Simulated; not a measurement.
# Geometry relaxation of WS₂ (part 2 of 2)

WS₂ (P-6m2, 3 atoms in the cell); DFT PBE+D3(BJ), scalar-relativistic, plane waves, PAW, no spin polarisation; cutoff 420 eV, 12×12×6 k-mesh, Gaussian smearing of 0.02 eV. The structure derives from a Materials Project entry. It belongs to a series of runs on one base structure; here: relaxed at 12 GPa.

Geometry of the input (Å; fractional positions):
```
3.0368  0.0000  0.0000
-1.5184  2.6300  0.0000
0.0000  0.0000  6.2066
W  0.3333  0.6667  0.0000
S  0.6667  0.3333  0.7523
S  0.6667  0.3333  0.2477
```

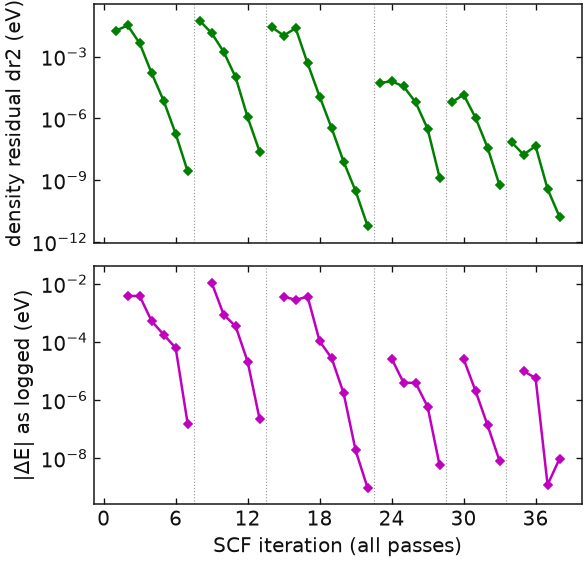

*Convergence of the self-consistent field: density residual dr2 and size of the energy change against the SCF iteration. The dotted lines part the SCF passes of the relaxation: geometry steps, rejected trials and re-solves on a re-selected basis.*

The 6 passes take 5 to 9 iterations each, 38 in all.

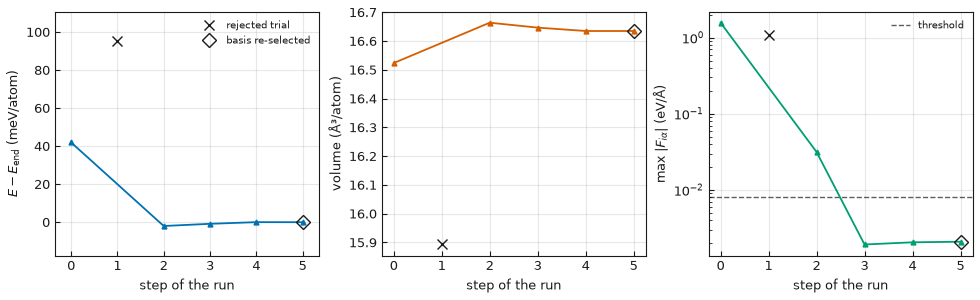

*Progress of the relaxation, step by step (the first geometry is step 0 here and step 1 in the log).*

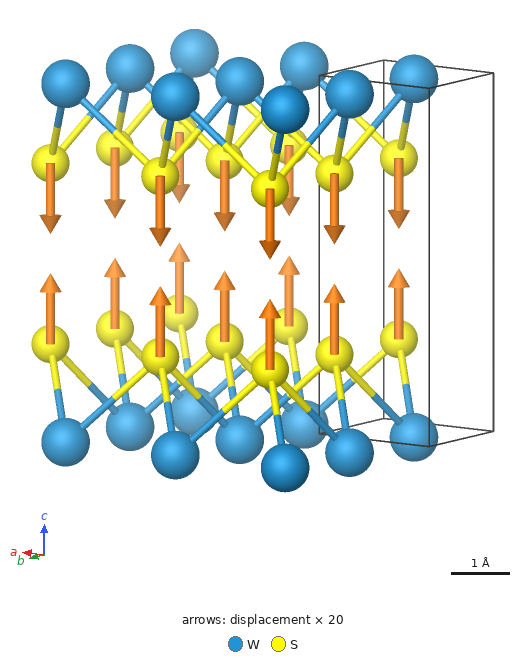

*The starting structure with the displacements (without the part carried along by the change of the cell) as orange arrows, magnified 20 times (ball-and-stick view of the cell of the calculation, repeated 3 × 3 × 1, seen at an oblique angle).*

The largest moves relative to the cell, 0.061 Å, are those of S2 and S3. W stays in place. The drawn cell changes as follows: a = b 3.037 → 3.061 Å (+0.8 %), c 6.207 → 6.149 Å (−0.9 %); the volume changes by +0.7 %. Among the contacts that change: W1–S2 2.332 → 2.374 Å. The space group stays P-6m2 (No. 187). The energy falls by 41.9 meV per atom in 4 geometry steps. The largest force component goes from 1.6 to 0.0021 eV/Å. The pressure goes from 20.96 to 12.00 GPa. The line search rejected the trial step at point 1 (counted from 0) and went back. A last SCF at the same geometry on a re-selected plane-wave basis shifts the energy by next to nothing (0.0 meV per atom). (Atoms are counted from 1 in the order of the input.)

```
basis re-selected at this cell: Δ(F+E_penalty+E_count) = -7.331e-5 eV, ΔP = -0.001 GPa vs the last step (what re-selecting the basis moved, of the pressure what is left beyond the Pulay correction that the steps carried, after the strain that the cell walked since its last selection, with what the two solves' SCF thresholds leave and, on support functions, any second-order correction that the steps lacked; it is no measure of the basis error at this ecutwfc). This SCF's stress stands 1.30e-2 GPa from its target on what of the cell is left free (relax.cell.stress_tol is 8.00e-2 GPa) and its largest allowed force component is 2.09e-3 eV/Å (relax.f_tol is 8.00e-3 eV/Å): within both
SCF converged after 5 iterations
Free energy (F): -12192.340364 eV
Harris-Foulkes:  -12192.340364 eV  (|F-HF|=6.73e-10)
Internal energy: -12192.340364 eV  (E = F + TS)
E sigma→0 (E₀):  -12192.340364 eV
Fermi energy:    13.252361 eV
--- Per-component energies (eV) ---
  E_band       = -158.690839
  E_kinetic    = 673.341853
  E_local      = -1723.459600  (includes V_loc(G=0)·N_el)
  E_nonlocal   = 57.904412
  E_hartree    = 693.760908
  E_xc         = -464.796632
  E_vxc        = -418.544665  (∫ρ·V_xc dr)
  E_paw        = -9763.501191  (= ΣΔE_a)
  E_vpaw       = -135.454557  (= ΣTr[D̂ρ^β])
  E_aug_tail   = -0.000064  (compensation charges beyond the density's cutoff)
  E_ewald      = -1664.221576
  E_disp       = -1.368476  (pairwise vdW)
  E_smearing   = -0.000000  (= −TS)
  E_closure    = 0.000000  (closes the sum)
  Σ components = -12192.340364   (vs F -12192.340364, Δ=0.00e0)
--- Forces (eV/Å), atoms counted from 1 ---
  atom   1  W      0.00000000     0.00000000     0.00000000
  atom   2  S     -0.00000000    -0.00000000     0.00209034
  atom   3  S      0.00000000     0.00000000    -0.00209034
  max |Σ_I F_I| component: 5.09e-17 eV/Å
--- Stress (GPa, compression-positive) ---
       12.006725       0.000000      -0.000000
        0.000000      12.006725      -0.000000
       -0.000000      -0.000000      11.987038
  P = ⅓ Tr σ = 12.0002 GPa (120.002 kbar)
--- Band table (eV; the first three rows and the last of 76) ---
  k-point 0: bands = ["-61.5384", "-25.9398", "-25.6232", "-25.6232", "-3.2016", "-1.0926", "4.6909", "9.4645", "9.4645", "10.8650", "10.8650", "11.0452", "11.2912", "15.3432", "15.3432", "15.5283", "15.5283"]
  k-point 1: bands = ["-61.5384", "-25.9399", "-25.6232", "-25.6232", "-3.1412", "-1.2252", "4.9451", "9.4725", "9.4725", "10.0542", "10.8467", "10.8467", "12.0918", "15.3347", "15.3347", "15.5616", "15.5616"]
  k-point 2: bands = ["-61.5384", "-25.9399", "-25.6232", "-25.6232", "-2.9960", "-1.5040", "5.5478", "8.9775", "9.4889", "9.4889", "10.8100", "10.8100", "12.6832", "15.3156", "15.3156", "15.6313", "15.6313"]
  k-point 75: bands = ["-61.5052", "-25.9959", "-25.9497", "-25.8312", "-0.3551", "0.0589", "5.8928", "6.6215", "7.5349", "8.4028", "8.5360", "8.9022", "12.3406", "14.5754", "14.6492", "17.2717", "18.1611"]
--- Relaxed structure (5 steps of the walk, 4 accepted, 1 SCFs on fresh bases) ---
  F+E_penalty+E_count = -12192.34036405 eV   max|allowed force component| = 2.090e-3 eV/Å   (the final SCF, on the basis selected at the relaxed cell)
  cell:  # Å, volume = 49.9049 Å³
    - [3.0612368481244485, -3.608893669796816e-33, 0.0]
    - [-1.5306184240622243, 2.651108877476778, 0.0]
    - [0.0, 0.0, 6.149200167594544]
  atoms:
    - { symbol: W, position: [0.33333333333333326, 0.6666666666666665, 0.0] }
    - { symbol: S, position: [0.6666666666666666, 0.33333333333333326, 0.7422781206523221] }
    - { symbol: S, position: [0.6666666666666666, 0.33333333333333326, 0.25772187934767776] }
```

**Trajectory as extended XYZ (Å, eV, eV/Å), 6 frames, from step=1 to step=6**
```
3
Lattice="3.0368 0.0000 0.0000 -1.5184 2.6300 0.0000 0.0000 0.0000 6.2066" Properties=species:S:1:pos:R:3:forces:R:3 step=1 energy=-12192.21454 pressure_GPa=20.96
W     0.0000    1.7533    0.0000    0.0000   0.0000   0.0000
S     1.5184    0.8767    4.6690    0.0000   0.0000  -1.5718
S     1.5184    0.8767    1.5376    0.0000   0.0000   1.5718
3
Lattice="3.0540 0.0000 0.0000 -1.5270 2.6448 0.0000 0.0000 0.0000 5.9029" Properties=species:S:1:pos:R:3:forces:R:3 step=2 energy=-12192.05475 pressure_GPa=14.56 accepted=F
W     0.0000    1.7632    0.0000    0.0000   0.0000   0.0000
S     1.5270    0.8816    4.3012    0.0000   0.0000   1.0992
S     1.5270    0.8816    1.6017    0.0000   0.0000  -1.0992
3
Lattice="3.0592 0.0000 0.0000 -1.5296 2.6494 0.0000 0.0000 0.0000 6.1680" Properties=species:S:1:pos:R:3:forces:R:3 step=3 energy=-12192.34638 pressure_GPa=12.00
W     0.0000    1.7662    0.0000    0.0000   0.0000   0.0000
S     1.5296    0.8831    4.5824    0.0000   0.0000  -0.0316
S     1.5296    0.8831    1.5856    0.0000   0.0000   0.0316
3
Lattice="3.0618 0.0000 0.0000 -1.5309 2.6516 0.0000 0.0000 0.0000 6.1515" Properties=species:S:1:pos:R:3:forces:R:3 step=4 energy=-12192.34291 pressure_GPa=11.93
W     0.0000    1.7677    0.0000    0.0000   0.0000   0.0000
S     1.5309    0.8839    4.5668    0.0000   0.0000  -0.0019
S     1.5309    0.8839    1.5846    0.0000   0.0000   0.0019
3
Lattice="3.0612 0.0000 0.0000 -1.5306 2.6511 0.0000 0.0000 0.0000 6.1492" Properties=species:S:1:pos:R:3:forces:R:3 step=5 energy=-12192.34029 pressure_GPa=12.00
W     0.0000    1.7674    0.0000    0.0000   0.0000   0.0000
S     1.5306    0.8837    4.5644    0.0000   0.0000   0.0021
S     1.5306    0.8837    1.5848    0.0000   0.0000  -0.0021
3
Lattice="3.0612 0.0000 0.0000 -1.5306 2.6511 0.0000 0.0000 0.0000 6.1492" Properties=species:S:1:pos:R:3:forces:R:3 step=6 energy=-12192.34036 pressure_GPa=12.00
W     0.0000    1.7674    0.0000    0.0000   0.0000   0.0000
S     1.5306    0.8837    4.5644    0.0000   0.0000   0.0021
S     1.5306    0.8837    1.5848    0.0000   0.0000  -0.0021
```

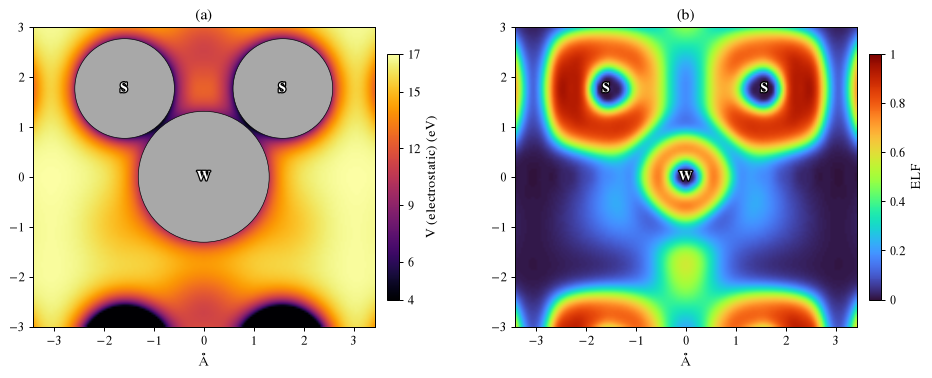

*(a) electrostatic potential energy of an electron; (b) ELF on the (110) plane of the conventional cell. Grey discs, where drawn, cover atomic cores.*

W–S (2.37 Å): the ELF is about 0.45 at the midpoint. The ELF has a maximum of about 0.55 in the space between the atoms. The strong features right at W lie inside the PAW spheres (semicore, d or f shells) and say nothing about bonding. Outside the cores the potential energy rises away from the atoms and is highest about 2.3 Å from the nearest atoms; outside the discs it spans about 12 eV, and its zero is arbitrary. The plotted fields are those of the smooth pseudo-waves, so they aren't physical inside the PAW spheres.

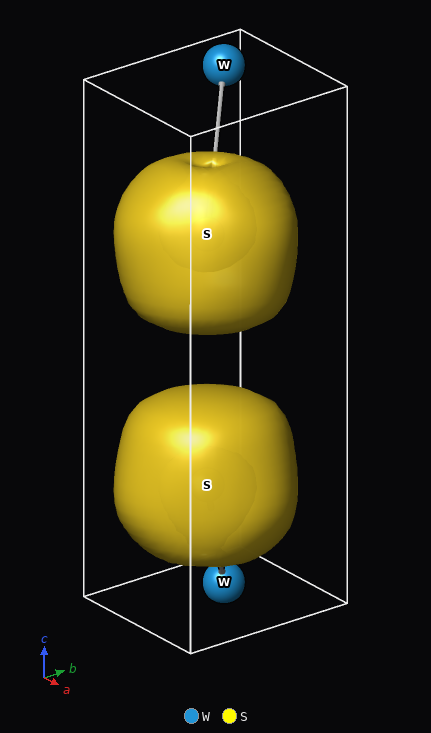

*Isosurface of the electron localisation function at 0.7 (yellow), seen slightly off an axis. Only the valence region is drawn (cores and ρ < 0.01 e/Å³ removed). Sticks mark near contacts. The outline is the cell set on symmetry axes.*

Along the contacts the grid gives the following. W–S (2.37 Å): the ELF is about 0.45 at the midpoint.

Time and hardware: the run behind this (3 atoms in its input) took 24 s of wall time on one thread of Intel Xeon 6975P-C (Granite Rapids), with a peak memory of 0.46 GiB. Launch command: `dft run input.yaml --threads 1 --pin off --max-ram 2560MiB --backend cpu --events-out ev --progress --plain --runs-dir out`. The host was shared with other jobs. The program was a development build.
